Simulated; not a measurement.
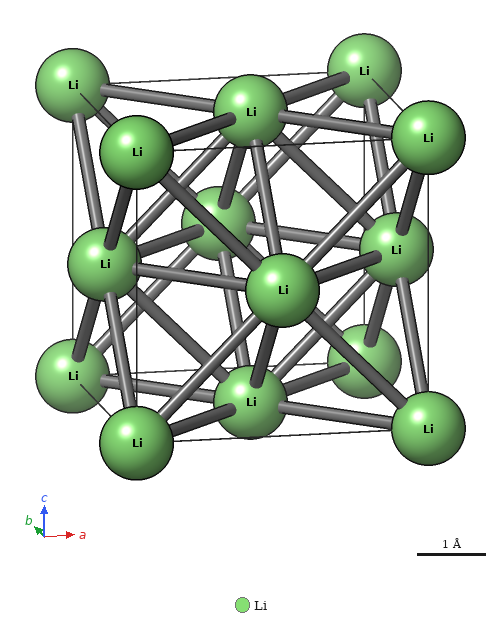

*The input geometry (ball-and-stick view of the cell 4 times as large as that of the calculation, set on its symmetry axes, seen slightly off an axis). An atom can appear more than once, as a periodic image.*

Near neighbours in the periodic cell (some may lie outside the picture): Li has 12 Li at 3.11 Å.

**Run report: Li, geometry relaxation**

- system: Li (1 atom in the cell)
- method: DFT PBE, scalar-relativistic, plane waves, PAW, no spin polarisation

The structure derives from an entry of the Crystallography Open Database.

**What the program printed**
```
Engine: dft, x86_64-unknown-linux-gnu
Pseudopotentials: kind: paw
Pseudopotential: Li, paw, valence charge 3, recommended cutoff 420 eV (normal), Li.paw
Functional definition: PBE
  parameter kappa = 0.804
  parameter beta = 0.06672455060314922
  exchange = pbe_x(kappa = kappa, mu = beta*pi^2/3)
  correlation = pbe_c(beta = beta)
Crystal: 1 atoms, lattice volume = 21.354 Å³
Basis set: ecut = 420 eV, 411 PW (Γ), exchange–correlation on 48×48×48 points (8 copies of the dense FFT grid, shifted against one another)
Bands: 6, of which v1, the nominal top of the filled ones, is band 2 counted from 1 (1 counted from 0)
Symmetry: 48 space group operations
Space group: Fm-3m (ITA 225), of the structure as read, at distance tolerance 2.8e-5 Å
k-points: 145 of 4096
Non-local potential: Li, projectors of the file, l = 0: 3, l = 1: 2, l = 2: 1
PAW form: soft (Blöchl's): semilocal exchange-correlation on the pseudo side does not see the compensation charge
PAW one-centre angular grid: Li, 110 points (default); XC on 64 Gauss nodes
Initial density: superposition of atomic densities (neutral atoms: chi_scale 0, normalization atom), corrected by the library's trained network
Initial wavefunctions: pseudopotential atomic-orbital guess
Functional: x = pbe(κ = 0.804, μ = 0.2195149727645171), c = pbe(β = 0.06672455060314922)
SCF iter   1: F=—  HF=-204.688450 eV  |F-HF|=—  |Δ(HF+E_count)|=         —  Δρ=2.31e-4  dr2=1.24e-5  ethr=1.77e-3  ⟨swp⟩=4.1  Hψ=6680  notcnv=0
preconditioner: auto → none  [metal: Δε(μ)=0.091 eV  Ē_g=10.174 eV  σ=0.100 eV  W_gap=0.44  n_scr=0 (ndim 8)  ℏωp=8.0 eV  f_vac=0.000  D(μ)=0.45/eV (n_scr^D=0)]
SCF iter   2: F=—  HF=-204.688450 eV  |F-HF|=—  |Δ(HF+E_count)|=   1.54e-7  Δρ=1.19e-4  dr2=3.33e-6  ethr=4.15e-7  ⟨swp⟩=1.8  Hψ=2153  notcnv=0
iter 3 did not close the SCF: its close was put off for the readings that it lacked (scf_convergence_deferred on its scf_iter line)
SCF iter   3: F=-204.688453 eV  HF=-204.688453 eV  |F-HF|=2.17e-9  |Δ(HF+E_count)|=   2.54e-6  Δρ=4.89e-6  dr2=4.78e-9  ethr=1.11e-7  ⟨swp⟩=1.6  Hψ=902  notcnv=0
iter 4 did not close the SCF: its close was put off for the readings that it lacked (scf_convergence_deferred on its scf_iter line)
SCF iter   4: F=-204.688453 eV  HF=-204.688453 eV  |F-HF|=2.91e-11  |Δ(HF+E_count)|=   2.10e-9  Δρ=9.17e-7  dr2=1.59e-10  ethr=1.59e-10  ⟨swp⟩=2.1  Hψ=1033  notcnv=0
iter 5 did not close the SCF: its close was put off for the readings that it lacked (scf_convergence_deferred on its scf_iter line)
SCF iter   5: F=-204.688453 eV  HF=-204.688453 eV  |F-HF|=7.96e-13  |Δ(HF+E_count)|=  3.78e-11  Δρ=1.14e-7  dr2=2.34e-12  ethr=5.30e-12  ⟨swp⟩=1.6  Hψ=900  notcnv=0
SCF iter   6: F=-204.688453 eV  HF=-204.688453 eV  |F-HF|=0.00e0  |Δ(HF+E_count)|=  5.40e-13  Δρ=5.75e-9  dr2=3.27e-15  ethr=1.00e-12  ⟨swp⟩=3.2  Hψ=2941  notcnv=0
SCF 1 converged in 6 iterations: F = -204.688453 eV  dr2 = 3.27e-15
  greatest PAW one-centre occupation: 1.000 electrons in one spin orbital (limit 2), on the Li atom at site 0 (counted from 0), in its partial waves of l = 0
relax step   1: F+E_penalty+E_count = -204.68845258 eV  Δ(F+E_penalty+E_count) = +0.000e0 eV  max|allowed force component| = 0.000e0 eV/Å  Δτ_max = 0.0000 Å  P = -0.703 GPa  Ω = 21.354 Å³  (6 SCF iters, accepted)
Crystal: 1 atoms, lattice volume = 20.847 Å³
Initial density: handed on by an earlier stage of this run
Initial wavefunctions: those handed on with the density
iter 1 solved again at ethr=1.34e-7 eV; its pass at ethr=3.10e-3 eV (dr2=4.03e-6 eV) is discarded
SCF iter   1: F=—  HF=-204.690246 eV  |F-HF|=—  |Δ(HF+E_count)|=         —  Δρ=1.23e-4  dr2=3.86e-6  ethr=1.34e-7  ⟨swp⟩=2.0  Hψ=8991  notcnv=0
preconditioner: auto → none  [metal: Δε(μ)=0.092 eV  Ē_g=10.334 eV  σ=0.100 eV  W_gap=0.46  n_scr=0 (ndim 8)  ℏωp=8.1 eV  f_vac=0.000  D(μ)=0.44/eV (n_scr^D=0)]
SCF iter   2: F=—  HF=-204.690239 eV  |F-HF|=—  |Δ(HF+E_count)|=   7.19e-6  Δρ=6.21e-5  dr2=9.76e-7  ethr=1.29e-7  ⟨swp⟩=1.1  Hψ=890  notcnv=0
SCF iter   3: F=-204.690237 eV  HF=-204.690237 eV  |F-HF|=7.06e-11  |Δ(HF+E_count)|=   2.28e-6  Δρ=2.24e-6  dr2=3.40e-10  ethr=3.33e-9  ⟨swp⟩=4.1  Hψ=3083  notcnv=0
SCF 2 converged in 3 iterations: F = -204.690237 eV  dr2 = 3.40e-10
relax step   2: F+E_penalty+E_count = -204.69023700 eV  Δ(F+E_penalty+E_count) = -1.784e-3 eV  max|allowed force component| = 0.000e0 eV/Å  Δτ_max = 0.0000 Å  P = -0.417 GPa  Ω = 20.847 Å³  energy of the carried Pulay correction = +2.273e-6 eV  (3 SCF iters, dr2 threshold 1.00e-7 eV, accepted)
Crystal: 1 atoms, lattice volume = 20.151 Å³
iter 1 solved again at ethr=2.93e-7 eV; its pass at ethr=3.10e-3 eV (dr2=8.78e-6 eV) is discarded
SCF iter   1: F=—  HF=-204.691123 eV  |F-HF|=—  |Δ(HF+E_count)|=         —  Δρ=1.87e-4  dr2=8.67e-6  ethr=2.93e-7  ⟨swp⟩=1.9  Hψ=9095  notcnv=0
preconditioner: auto → none  [metal: Δε(μ)=0.075 eV  Ē_g=10.565 eV  σ=0.100 eV  W_gap=0.37  n_scr=0 (ndim 8)  ℏωp=8.3 eV  f_vac=0.000  D(μ)=0.44/eV (n_scr^D=0)]
SCF iter   2: F=—  HF=-204.691108 eV  |F-HF|=—  |Δ(HF+E_count)|=   1.52e-5  Δρ=9.50e-5  dr2=2.19e-6  ethr=2.89e-7  ⟨swp⟩=1.1  Hψ=885  notcnv=0
SCF iter   3: F=-204.691103 eV  HF=-204.691103 eV  |F-HF|=1.82e-10  |Δ(HF+E_count)|=   4.66e-6  Δρ=3.63e-6  dr2=8.55e-10  ethr=3.33e-9  ⟨swp⟩=4.1  Hψ=3086  notcnv=0
SCF 3 converged in 3 iterations: F = -204.691103 eV  dr2 = 8.55e-10
relax step   3: F+E_penalty+E_count = -204.69110299 eV  Δ(F+E_penalty+E_count) = -8.660e-4 eV  max|allowed force component| = 0.000e0 eV/Å  Δτ_max = 0.0000 Å  P = +0.030 GPa  Ω = 20.151 Å³  energy of the carried Pulay correction = +5.476e-6 eV  (3 SCF iters, dr2 threshold 1.00e-7 eV, accepted)
Initial wavefunctions: pseudopotential atomic-orbital guess (no wavefunctions were taken with the density)
iter 1 solved again at ethr=2.80e-10 eV; its pass at ethr=3.10e-3 eV (dr2=8.41e-9 eV) is discarded
SCF iter   1: F=—  HF=-204.691093 eV  |F-HF|=—  |Δ(HF+E_count)|=         —  Δρ=4.64e-6  dr2=5.64e-10  ethr=2.80e-10  ⟨swp⟩=3.3  Hψ=9598  notcnv=0
SCF iter   2: F=—  HF=-204.691094 eV  |F-HF|=—  |Δ(HF+E_count)|=   8.48e-7  Δρ=2.23e-6  dr2=1.27e-10  ethr=1.88e-11  ⟨swp⟩=2.0  Hψ=1098  notcnv=0
SCF iter   3: F=-204.691094 eV  HF=-204.691094 eV  |F-HF|=2.10e-11  |Δ(HF+E_count)|=   1.48e-9  Δρ=2.31e-7  dr2=9.86e-13  ethr=1.00e-12  ⟨swp⟩=2.4  Hψ=2702  notcnv=0
SCF 4 converged in 3 iterations: F = -204.691094 eV  dr2 = 9.86e-13
relax step   4: F+E_penalty+E_count = -204.69109355 eV  Δ(F+E_penalty+E_count) = +9.445e-6 eV  max|allowed force component| = 0.000e0 eV/Å  Δτ_max = 0.0000 Å  P = +0.031 GPa  Ω = 20.151 Å³  stress off target by 3.10e-2 GPa  SCF on the basis re-selected at this cell (its energy is not comparable with the rows above)  (3 SCF iters)
```

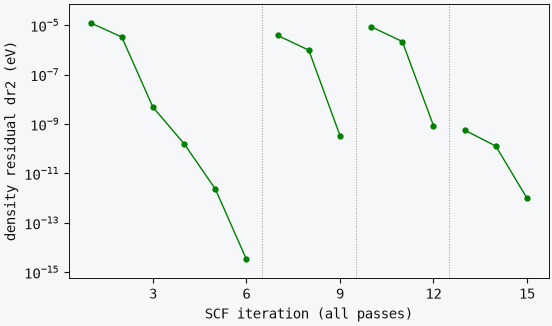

*Convergence of the self-consistent field: density residual dr2 against the SCF iteration. The dotted lines part the SCF passes of the relaxation: geometry steps, rejected trials and re-solves on a re-selected basis.*

The passes take 6, 3, 3 and 3 iterations.

```
basis re-selected at this cell: Δ(F+E_penalty+E_count) = +9.445e-6 eV, ΔP = +0.001 GPa vs the last step (what re-selecting the basis moved, of the pressure what is left beyond the Pulay correction that the steps carried, after the strain that the cell walked since its last selection, with what the two solves' SCF thresholds leave and, on support functions, any second-order correction that the steps lacked; it is no measure of the basis error at this ecutwfc). This SCF's stress stands 3.10e-2 GPa from its target on what of the cell is left free (relax.cell.stress_tol is 5.00e-2 GPa) and its largest allowed force component is 0.00e0 eV/Å (relax.f_tol is 5.00e-3 eV/Å): within both
SCF converged after 3 iterations
Free energy (F): -204.691094 eV
Harris-Foulkes:  -204.691094 eV  (|F-HF|=2.10e-11)
Internal energy: -204.688883 eV  (E = F + TS)
E sigma→0 (E₀):  -204.689988 eV
Entropy (-TS):   -0.002211 eV (-2.211 meV/atom)
Fermi energy:    1.016162 eV
--- Per-component energies (eV) ---
  E_band       = -91.242405
  E_kinetic    = 21.221510
  E_local      = -131.992339  (includes V_loc(G=0)·N_el)
  E_nonlocal   = -33.242056
  E_hartree    = 39.189238
  E_xc         = -10.077079
  E_vxc        = -12.972171  (∫ρ·V_xc dr)
  E_paw        = -21.012222  (= ΣΔE_a)
  E_vpaw       = -12.635832  (= ΣTr[D̂ρ^β])
  E_aug_tail   = 0.000009  (compensation charges beyond the density's cutoff)
  E_ewald      = -68.775944
  E_smearing   = -0.002211  (= −TS)
  E_closure    = 0.000000  (closes the sum)
  Σ components = -204.691094   (vs F -204.691094, Δ=0.00e0)
--- Forces (eV/Å), atoms counted from 1 ---
  atom   1  Li     0.00000000     0.00000000     0.00000000
  max |Σ_I F_I| component: 3.80e-32 eV/Å
--- Stress (GPa, compression-positive) ---
        0.031019       0.000000      -0.000000
        0.000000       0.031019      -0.000000
       -0.000000      -0.000000       0.031019
  P = ⅓ Tr σ = 0.0310 GPa (0.310 kbar)
--- Band table (eV; the first three rows and the last of 145) ---
  k-point 0: bands = ["-45.4623", "-2.5395", "15.4536", "15.4536", "15.4536", "19.3408"]
  k-point 1: bands = ["-45.4616", "-2.4694", "14.6701", "15.2902", "15.2902", "18.6613"]
  k-point 2: bands = ["-45.4596", "-2.2589", "12.9159", "14.9234", "14.9234", "18.5607"]
  k-point 144: bands = ["-45.4378", "4.5501", "4.5501", "5.4469", "9.7809", "18.1502"]
--- Relaxed structure (3 steps of the walk, 3 accepted, 1 SCFs on fresh bases) ---
  F+E_penalty+E_count = -204.69109355 eV   max|allowed force component| = 0.000e0 eV/Å   (the final SCF, on the basis selected at the relaxed cell)
  cell:  # Å, volume = 20.1513 Å³
    - [-1.4012273090462873e-34, -2.159852209539755, -2.1598522095397557]
    - [2.1598522095397557, 3.2482996709709386e-34, -2.1598522095397557]
    - [2.1598522095397557, -2.159852209539755, 8.279979553455334e-35]
  atoms:
    - { symbol: Li, position: [-0.0, 0.0, 0.0] }
```

**Trajectory as extended XYZ (Å, eV, eV/Å), 4 frames, from step=1 to step=4**
```
1
Lattice="0.0000 -2.2020 -2.2020 2.2020 0.0000 -2.2020 2.2020 -2.2020 0.0000" Properties=species:S:1:pos:R:3:forces:R:3 step=1 energy=-204.68845 pressure_GPa=-0.70
Li    0.0000    0.0000    0.0000    0.0000   0.0000   0.0000
1
Lattice="0.0000 -2.1844 -2.1844 2.1844 0.0000 -2.1844 2.1844 -2.1844 0.0000" Properties=species:S:1:pos:R:3:forces:R:3 step=2 energy=-204.69024 pressure_GPa=-0.42
Li    0.0000    0.0000    0.0000    0.0000   0.0000   0.0000
1
Lattice="0.0000 -2.1599 -2.1599 2.1599 0.0000 -2.1599 2.1599 -2.1599 0.0000" Properties=species:S:1:pos:R:3:forces:R:3 step=3 energy=-204.69110 pressure_GPa=0.03
Li    0.0000    0.0000    0.0000    0.0000   0.0000   0.0000
1
Lattice="0.0000 -2.1599 -2.1599 2.1599 0.0000 -2.1599 2.1599 -2.1599 0.0000" Properties=species:S:1:pos:R:3:forces:R:3 step=4 energy=-204.69109 pressure_GPa=0.03
Li    0.0000    0.0000    0.0000    0.0000   0.0000   0.0000
```

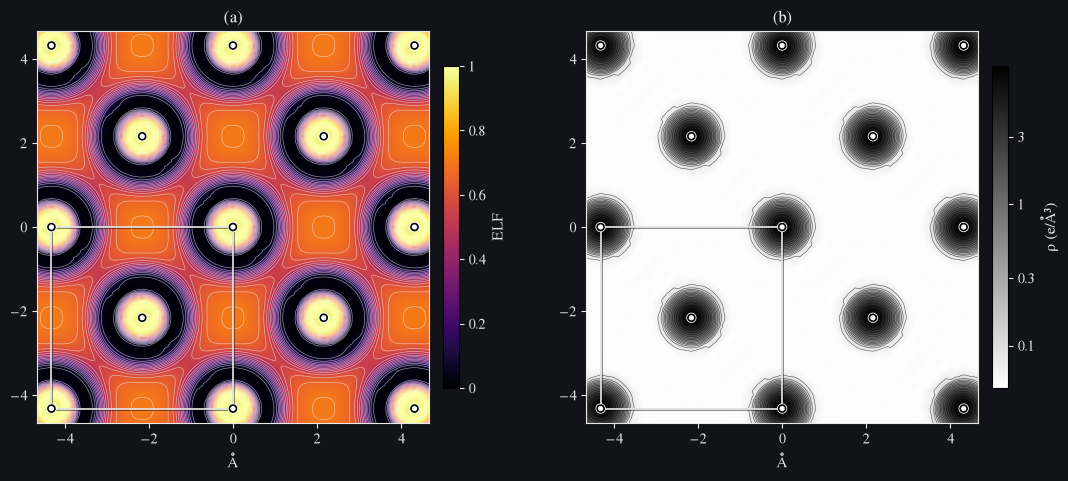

*(a) electron localisation function; (b) valence pseudo-density on the (001) plane of the conventional cell. Circles mark the nuclei in the plane (Li).*

Atoms in the plane: Li. Li–Li (3.05 Å): the density is about 0.05 e/Å³ at the midpoint; the ELF is about 0.55 at the midpoint (nearly free electrons, as in a simple metal). Away from the nuclei the density in this plane falls to 0.05 e/Å³ at its lowest.  The strong features right at Li lie inside the PAW spheres (semicore, d or f shells) and say nothing about bonding. In a PAW calculation such maps are meaningful between the atoms, not at the nuclei.

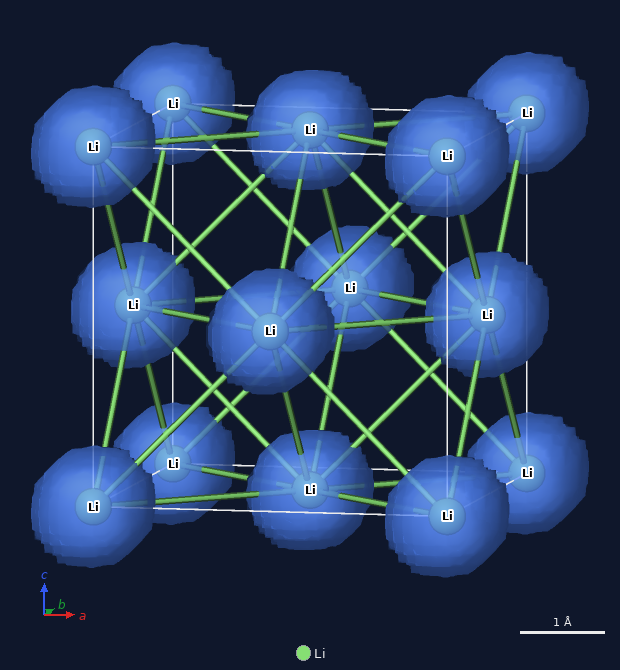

*Isosurface of the valence electron density at 0.1 e/Å³ (blue), seen slightly off an axis. Sticks mark near contacts. The outline is the cell set on symmetry axes.*

At this value the density breaks into separate islands; it holds about 65 % of the electrons treated as valence (semicore included). It is pinched off along the Li–Li (3.05 Å) contacts. On the grid the lowest density along these lines, outside the cores, is 0.05 e/Å³ (Li–Li, 3.05 Å).

This output came from the following input.

**Input file**
```yaml
crystal:
  lattice:
    - [0.0, -2.202, -2.202]
    - [2.202, 0.0, -2.202]
    - [2.202, -2.202, 0.0]
  atoms:
    - { symbol: Li, position: [0.0, 0.0, 0.0] }
basis:
  ecutwfc: 420
kpoints:
  mp_grid: { grid: [16, 16, 16] }
hamiltonian:
  xc: pbe
scf:
  occupations: { method: gaussian, width: 0.1 }
output:
  forces: true
  stress: true
  eigenvalues: true
  write_density: true
  write_potential: true
  elf: true
  volumetric_format: npy
relax:
  adjacent_minimum: "off"
  f_tol: 0.005
  max_steps: 80
  cell: { stress_tol: 0.05 }
```

Launch command:
```bash
dft run input.yaml --threads 1 --pin off --max-ram 2560MiB --backend cpu --events-out ev --progress --plain --runs-dir out
```

**Key numbers**

```tsv
quantity	value
outcome	converged
space group (tolerance 0.01 Å)	Fm-3m (225)
electrons treated	3
free energy	−204.6911 eV
Fermi energy	1.016 eV
gap on the k-point mesh	none (metallic)
pressure	0.03 GPa
final volume	20.15 Å³
largest force (length of the vector) at the end	under 0.001 eV/Å
final cell	a = 3.054 Å, b = 3.054 Å, c = 3.054 Å, α = 60.00°, β = 60.00°, γ = 60.00°
hardware	1 thread of Oxide Virtual Turin-like (Zen 5), 32 GiB of memory available, shared host
wall time	6.3 s
peak memory	0.34 GiB
```
